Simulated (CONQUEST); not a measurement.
## BaMoO3: 7 runs along one coordinate

System: BaMoO3 (Pm-3m, 5 atoms in the cell).
Method: Kohn-Sham DFT of a periodic cell, PBEsol, PseudoDojo NC PBEsol, no spin polarisation (CONQUEST 1.3).

The 7 runs differ only in the geometry, by an even scaling of the cell at fixed fractional positions. The structure derives from a Materials Project entry.

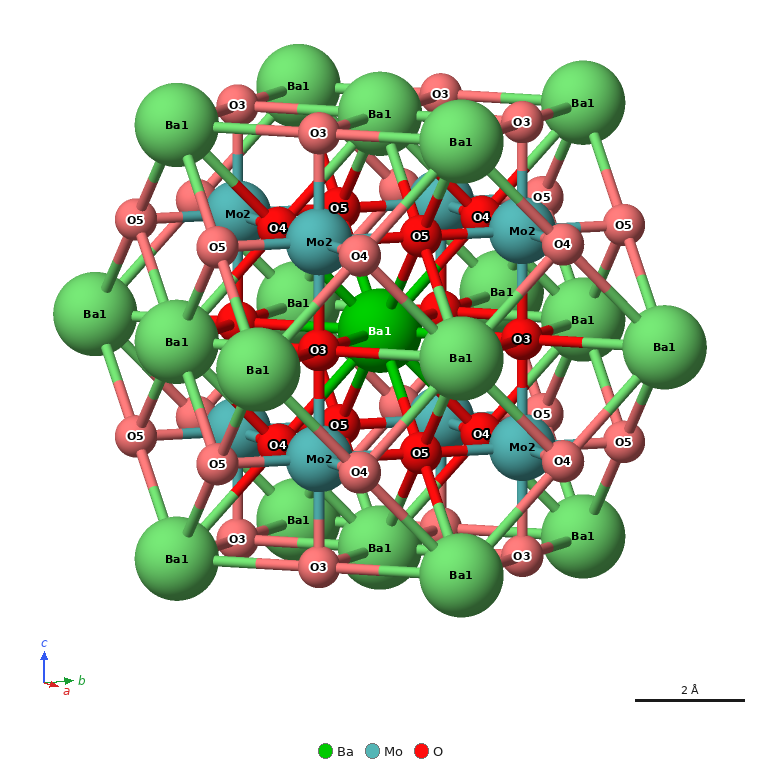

Figure 1. The structure of run 4 (ball-and-stick view of the cell of the calculation, seen slightly off an axis; neighbours outside the cell are drawn fainter; atoms are numbered from 1 in the order of the input). An atom can appear more than once, as a periodic image.

### Input of run 4
```
IO.Title BaMoO3
IO.Coordinates coords.dat
IO.FractionalAtomicCoords T
IO.Iprint 2
IO.Iprint_init 1
General.NumberOfSpecies 3
General.PseudopotentialType hamann
AtomMove.TypeOfRun static
AtomMove.FullStress T
Grid.PointsAlongX 48
Grid.PointsAlongY 48
Grid.PointsAlongZ 48
DM.SolutionMethod diagon
Diag.MPMesh T
Diag.GammaCentred T
Diag.MPMeshX 7
Diag.MPMeshY 7
Diag.MPMeshZ 7
Diag.kT 0.00183747
minE.SCTolerance 1e-6
SC.MaxIters 100
IO.AtomChargeOutput T
%block ChemicalSpeciesLabel
1 137.330 Ba
2 95.940 Mo
3 16.000 O
%endblock
```

Command:
```bash
OMP_NUM_THREADS=1 Conquest
```

Lattice vectors (Å) and fractional positions of run 4:
```
   4.048399    0.000000    0.000000
   0.000000    4.048399    0.000000
   0.000000    0.000000    4.048399
Ba  0.500000  0.500000  0.500000
Mo  0.000000  0.000000  0.000000
O   0.000000  0.000000  0.500000
O   0.500000  0.000000  0.000000
O   0.000000  0.500000  0.000000
```

Run 5 has the same physical settings and fractional positions; its lattice vectors (Å) are:
```
   4.075211    0.000000    0.000000
   0.000000    4.075211    0.000000
   0.000000    0.000000    4.075211
```

### Results, with one run withheld

| run | volume per atom (Å³) | free energy per atom, from the lowest run given (meV) | pressure (GPa) |
| --- | --- | --- | --- |
| 1 | 12.474 | 23.81 | 11.08 |
| 2 | 12.739 | 8.64 | 7.14 |
| 3 | 13.005 | 0.31 | 2.52 |
| 4 | 13.270 | 0.00 | −2.57 |
| 5 | 13.536 | ? | ? |
| 6 | 13.801 | 18.58 | −7.65 |
| 7 | 14.066 | 34.09 | −11.41 |

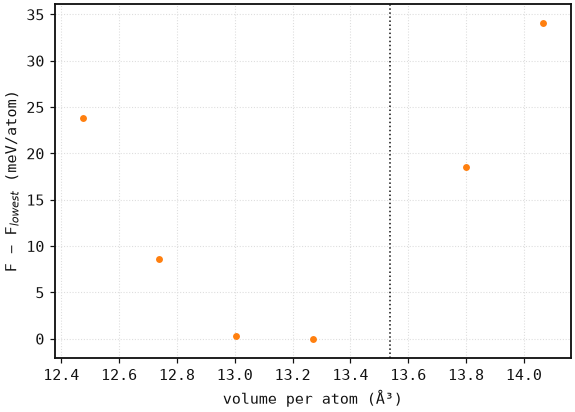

Figure 2. Free energy per atom of the runs given; the dotted line marks run 5.

Estimate the energy of run 5 from the others.

A cubic polynomial in V^(−2/3) (the Birch–Murnaghan form), fitted to the 6 runs given, misses them by at most 0.57 meV per atom. With x = V^(−2/3) − 0.17898 Å⁻², it reads F = −0.19339 − 668.77 x + 5.7294e+05 x² + 3.747e+06 x³ (meV per atom). At run 5 it gives 6.53 meV per atom, and the run itself gives 7.33. The slope of the fit gives a pressure −dF/dV of −5.44 GPa there, and the run prints −5.74 GPa. The two needn't agree exactly: the fit is approximate, and the printed stress carries an error of its own. The fit has its minimum at 13.143 Å³ per atom, where V d²F/dV² gives 202 GPa: the bulk modulus at this level, since symmetry fixes the shape and the positions.

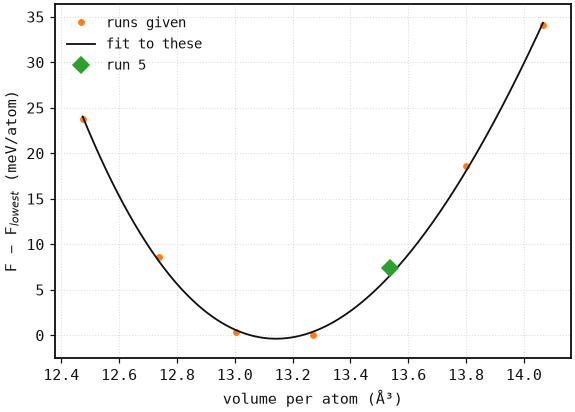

Figure 3. The fit and the withheld run.

### Some lines of the output (run 5)
```
[...]
          DFT Total Energy                 :      -147.944058990698750 Ha
          Free Energy (E-TS)               :      -147.979549892210201 Ha
          DFT Total Energy                 :      -147.975483572095527 Ha
          Free Energy (E-TS)               :      -147.978800551664648 Ha
          DFT Total Energy                 :      -147.977709450126554 Ha
          Free Energy (E-TS)               :      -147.978800247340160 Ha
          DFT Total Energy                 :      -147.977712629664950 Ha
          Free Energy (E-TS)               :      -147.978799213215666 Ha
          DFT Total Energy                 :      -147.977712016044450 Ha
          Free Energy (E-TS)               :      -147.978800161268339 Ha
          DFT Total Energy                 :      -147.977713026550020 Ha
      | Free Energy as E-TS      =      -147.978800161268339 Ha
      |* DFT total energy        =      -147.977713026550020 Ha
    force: Average pressure:     -5.74185548 GPa
```

Notes: With a small basis of atomic orbitals these values can differ much from converged plane-wave results.

Time and hardware: 7 timed runs behind this (PBEsol equation of state) took 5.8 to 7.9 min of wall time each (median 6.9 min), on one thread of AMD EPYC 7R43 (Zen 3). The hosts were shared with other jobs, which can slow a run.
